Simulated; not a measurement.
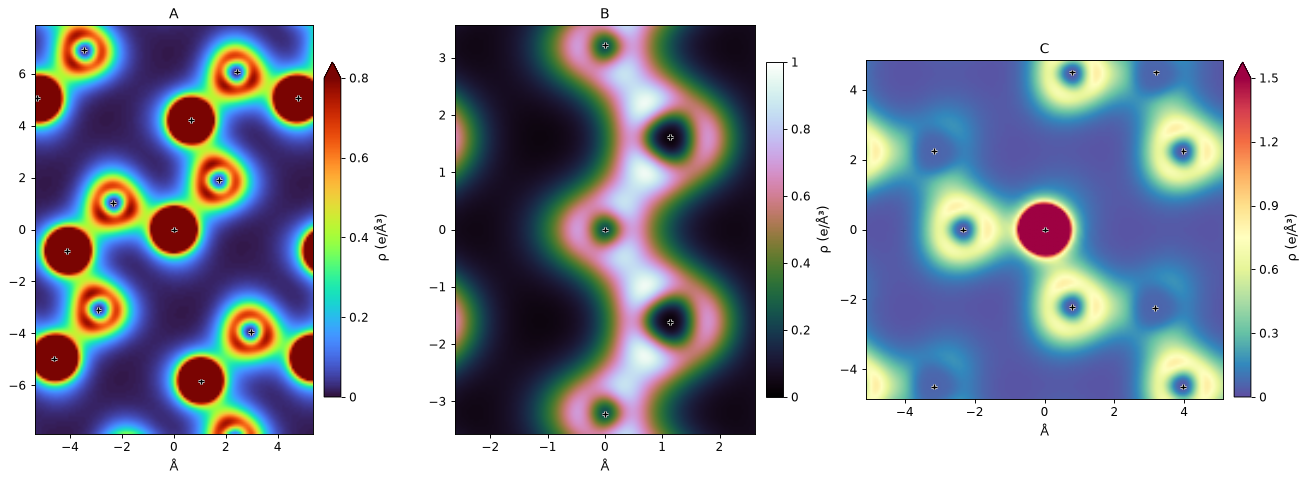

The valence pseudo-density of 3 systems, each on a plane through atoms (crosses mark nuclei in the plane).

Method: DFT PBE, scalar-relativistic, plane waves, PAW.

System 1: BP, the (110) plane of the conventional cell. Space group F-43m; a cell that goes back to a database of computed crystals (as listed there, or changed since), not necessarily the ambient phase.

```cif
data_structure
_symmetry_space_group_name_H-M 'P 1'
_symmetry_Int_Tables_number 1
_cell_length_a 4.5482
_cell_length_b 4.5482
_cell_length_c 4.5482
_cell_angle_alpha 90.000
_cell_angle_beta 90.000
_cell_angle_gamma 90.000
_cell_volume 94.08
loop_
_atom_site_label
_atom_site_type_symbol
_atom_site_fract_x
_atom_site_fract_y
_atom_site_fract_z
_atom_site_occupancy
B1 B 0.50000 0.50000 0.00000 1
B2 B 0.00000 0.50000 0.50000 1
B3 B 0.00000 0.00000 0.00000 1
B4 B 0.50000 0.00000 0.50000 1
P1 P 0.25000 0.75000 0.25000 1
P2 P 0.75000 0.75000 0.75000 1
P3 P 0.75000 0.25000 0.25000 1
P4 P 0.25000 0.25000 0.75000 1
```

System 2: Al$_{15}$FeP$_{16}$ (cell with a defect), the (001) plane of the calculation cell. Spin-polarised.

System 3: In$_{19}$P$_{18}$ (cell charge +2, with a compensating background) (cell with a defect), the (101̄) plane of the calculation cell. Spin-polarised.

```cif
data_structure
_symmetry_space_group_name_H-M 'P 1'
_symmetry_Int_Tables_number 1
_cell_length_a 10.0378
_cell_length_b 10.0378
_cell_length_c 10.0378
_cell_angle_alpha 77.888
_cell_angle_beta 77.888
_cell_angle_gamma 77.888
_cell_volume 952.22
loop_
_atom_site_label
_atom_site_type_symbol
_atom_site_fract_x
_atom_site_fract_y
_atom_site_fract_z
_atom_site_occupancy
In1 In 0.60792 0.27945 0.60819 1
In2 In 0.27793 0.60945 0.60818 1
In3 In 0.93851 0.28769 0.28645 1
In4 In 0.28617 0.28769 0.93878 1
In5 In 0.60792 0.60945 0.27820 1
In6 In 0.94200 0.94352 0.61863 1
In7 In 0.28618 0.94004 0.28645 1
In8 In 0.94200 0.61987 0.94227 1
In9 In 0.61835 0.94351 0.94227 1
In10 In 0.22088 0.22243 0.55583 1
In11 In 0.89179 0.55735 0.55613 1
In12 In 0.55555 0.22241 0.22116 1
In13 In 0.87462 0.23421 0.87488 1
In14 In 0.22087 0.55711 0.22114 1
In15 In 0.55585 0.89329 0.55611 1
In16 In 0.87456 0.87610 0.23296 1
In17 In 0.55585 0.55734 0.89207 1
In18 In 0.23273 0.87610 0.87484 1
P1 P 0.72792 0.41241 0.72820 1
P2 P 0.41093 0.72941 0.72818 1
P3 P 0.07082 0.40563 0.40436 1
P4 P 0.40408 0.40563 0.07111 1
P5 P 0.72791 0.72942 0.41119 1
P6 P 0.06901 0.07050 0.73850 1
P7 P 0.40410 0.07236 0.40438 1
P8 P 0.06898 0.73979 0.06923 1
P9 P 0.73823 0.07050 0.06926 1
P10 P 0.34612 0.34765 0.67725 1
P11 P 0.01558 0.68126 0.68001 1
P12 P 0.67698 0.34764 0.34639 1
P13 P 0.01320 0.34845 0.01347 1
P14 P 0.34612 0.67851 0.34638 1
P15 P 0.67975 0.01710 0.68001 1
P16 P 0.01320 0.01472 0.34718 1
P17 P 0.67975 0.68126 0.01584 1
P18 P 0.34692 0.01473 0.01346 1
In19 In 0.06801 0.06951 0.06825 1
```

Q: Which map belongs to which system?

A: Panel A is system 3, In$_{19}$P$_{18}$: the plane holds In and P. In–P (2.56 Å): ρ is about 0.44 e/Å³ halfway. Panel B is system 1, BP: the plane holds B and P. B–P (1.97 Å): the density is about 0.89 e/Å³ at the midpoint. Panel C is system 2, Al$_{15}$FeP$_{16}$: the plane holds Fe, Al and P. Fe–P (2.35 Å): ρ is about 0.55 e/Å³ halfway.

Wall time of the runs: PBE cell relaxation (2 atoms), 1.9 s on 4 threads of Intel Xeon 6975P-C (Granite Rapids); PBE relaxation (2 runs, 32 to 37 atoms), 60 s to 8.7 min each on 4 threads of Arm Neoverse V1. Launch command of the longest: `dft run input.yaml --threads 4 --pin off --max-ram 10240MiB --backend cpu --events-out ev --progress --plain --runs-dir out`. The times give a sense of scale, and aren't a controlled comparison. The hosts were shared, and the program was a development build.
